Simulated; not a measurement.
## Mending a single-point calculation on BN

System: BN (Cm, 4 atoms in the cell).
Method of the first run: DFT, r2SCAN, plane waves, PAW.

The structure derives from a Materials Project entry. Text and figures count atoms from 1; the logs count them from 0 in places.

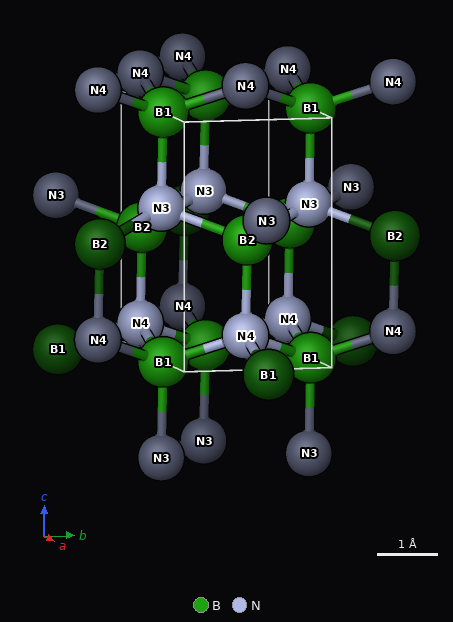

Figure 1. The structure as given in the input (ball-and-stick view of the cell 2 times as large as that of the calculation, set on its symmetry axes, seen slightly off an axis; neighbours outside the cell are drawn fainter; atoms are numbered from 1 in the order of the input). Near neighbours in the crystal (not all of them lie inside the picture): B has 4 N at 1.41 to 1.68 Å; N has 4 B at 1.41 to 1.68 Å.

**Input file, the first run**
```yaml
crystal:
  lattice:
    - [2.5439665232, 0.0, 0.0]
    - [-1.2719832616, 2.2031396355, 0.0]
    - [0.0, 0.0, 4.2077449317]
  atoms:
    - { symbol: B, position: [0.6666666667, 0.3333333333, 0.9997995909] }
    - { symbol: B, position: [0.3333333333, 0.6666666667, 0.4997995909] }
    - { symbol: "N", position: [0.6346290379, 0.2692580757, 0.6131477745] }
    - { symbol: "N", position: [0.3012957045, 0.602591409, 0.1131477745] }
basis:
  ecutwfc: 500
kpoints:
  mp_grid: { grid: [12, 12, 6] }
hamiltonian:
  xc: r2scan
scf:
  occupations: { method: gaussian, width: 0.05 }
  convergence: { dr2_threshold: -1.0e-06 }
  max_iter: 60
output:
  forces: true
  eigenvalues: true
  stress: true
```

Command:
```bash
dft run input.yaml --threads 1 --pin off --max-ram 2560MiB --backend cpu --events-out ev --progress --plain --runs-dir out
```

Hardware: 1 thread of Arm Neoverse V2, 24 GiB of memory available, shared host.

**Output (the first run)**
```
Error: invalid value for `scf.convergence.dr2_threshold`: must be finite and > 0; got -0.000001 eV
```

**What should be changed in this input?**

The input was spoiled on purpose: a threshold that can't be met (`scf.convergence.dr2_threshold`). The program refused the input: “invalid value for `scf.convergence.dr2_threshold`: must be finite and > 0; got -0.000001 eV”

A run of the same system that converges differs from this input as follows (lines with − go, lines with + come):
```diff
-  convergence: { dr2_threshold: -1.0e-06 }
-  max_iter: 60
```

**Output, shortened to warnings, some set-up lines, iterations and results (the second run)**
```
Basis set: ecut = 500 eV, 591 PW (Γ), exchange–correlation on 80×80×128 points (64 copies of the dense FFT grid, shifted against one another)
Symmetry: 2 space group operations
k-points: 242 of 864 (time reversal used)
Initial density: superposition of atomic densities (neutral atoms: chi_scale 0, normalization atom), corrected by the library's trained network
[...]
SCF iter   1: F=—  HF=-1087.145935 eV  |F-HF|=—  |Δ(HF+E_count)|=         —  Δρ=1.10e-2  dr2=1.96e-2  dr2_τ=6.74e-1  ethr=1.77e-3  ⟨swp⟩=6.4  Hψ=18065  notcnv=0
SCF iter   2: F=—  HF=-1087.328675 eV  |F-HF|=—  |Δ(HF+E_count)|=   1.83e-1  Δρ=6.57e-3  dr2=4.00e-3  dr2_τ=3.09e-4  ethr=1.23e-4  ⟨swp⟩=2.3  Hψ=7838  notcnv=0
SCF iter   3: F=—  HF=-1087.329302 eV  |F-HF|=—  |Δ(HF+E_count)|=   6.27e-4  Δρ=8.50e-4  dr2=6.97e-5  dr2_τ=4.45e-5  ethr=2.50e-5  ⟨swp⟩=2.6  Hψ=4969  notcnv=0
SCF iter   4: F=—  HF=-1087.329328 eV  |F-HF|=—  |Δ(HF+E_count)|=   2.57e-5  Δρ=2.82e-4  dr2=1.67e-5  dr2_τ=2.67e-6  ethr=4.36e-7  ⟨swp⟩=2.4  Hψ=4713  notcnv=0
SCF iter   5: F=—  HF=-1087.329324 eV  |F-HF|=—  |Δ(HF+E_count)|=   3.87e-6  Δρ=8.70e-5  dr2=1.17e-6  dr2_τ=1.97e-7  ethr=1.04e-7  ⟨swp⟩=2.3  Hψ=4548  notcnv=0
SCF iter   6: F=-1087.329324 eV  HF=-1087.329324 eV  |F-HF|=9.41e-9  |Δ(HF+E_count)|=   1.79e-7  Δρ=1.99e-5  dr2=6.31e-8  dr2_τ=3.33e-9  ethr=6.25e-10  ⟨swp⟩=3.3  Hψ=12173  …
SCF 1 converged in 6 iterations: F = -1087.329324 eV  dr2 = 6.31e-8
SCF converged after 6 iterations
Free energy (F): -1087.329324 eV
Harris-Foulkes:  -1087.329324 eV  (|F-HF|=9.41e-9)
Internal energy: -1087.329324 eV  (E = F + TS)
E sigma→0 (E₀):  -1087.329324 eV
Fermi energy:    14.621510 eV
--- Per-component energies (eV) ---
  E_band       = 43.735590
  E_kinetic    = 373.263609
  E_local      = -356.352078  (includes V_loc(G=0)·N_el)
  E_nonlocal   = 112.516677
  E_hartree    = 101.362652
  E_xc         = -184.827523
  E_vxc        = -255.860222  (∫ρ·V_xc dr)
  E_paw        = -419.205980  (= ΣΔE_a)
  E_vpaw       = -46.597477  (= ΣTr[D̂ρ^β])
  E_aug_tail   = 0.000041  (compensation charges beyond the density's cutoff)
  E_vtau       = 14.041493  (kinetic-family band-sum trace: ∫τ·v_τ [+ j·A + Jᵃ·Aᵃ] dr)
  E_ewald      = -713.990708
  E_core_change = -0.096013  (= ΣΔE_core)
  E_smearing   = -0.000000  (= −TS)
  E_closure    = 0.000000  (closes the sum)
  Σ components = -1087.329324   (vs F -1087.329324, Δ=0.00e0)
--- Forces (eV/Å), atoms counted from 1 ---
  atom   1  B      0.00000000    -3.09856234    -1.46594644
  atom   2  B      0.00000000    -4.69784563    -1.64687823
  atom   3  N      0.00000000     4.74839946     1.64656474
  atom   4  N      0.00000000     3.04781954     1.46627391
  max |Σ_I F_I| component: 1.89e-4 eV/Å
--- Stress (GPa, compression-positive) ---
        5.231559       0.000000       0.000000
        0.000000      14.079630       5.038880
        0.000000       5.038890       4.924049
  P = ⅓ Tr σ = 8.0784 GPa (80.784 kbar)
```

**The two runs side by side**

| quantity | the first run | the second run |
| --- | --- | --- |
| outcome | refused | converged |
| free energy per atom (eV) | – | −271.8323 |
| gap on the mesh (eV) | – | 5.39 |
| pressure (GPa) | – | 8.08 |
| volume per atom (Å³) | – | 5.90 |
| largest force (eV/Å) | – | 5.026 |
| SCF iterations | – | 6 |
| irreducible k-points | – | 242 |
| plane waves at Γ | – | 591 |
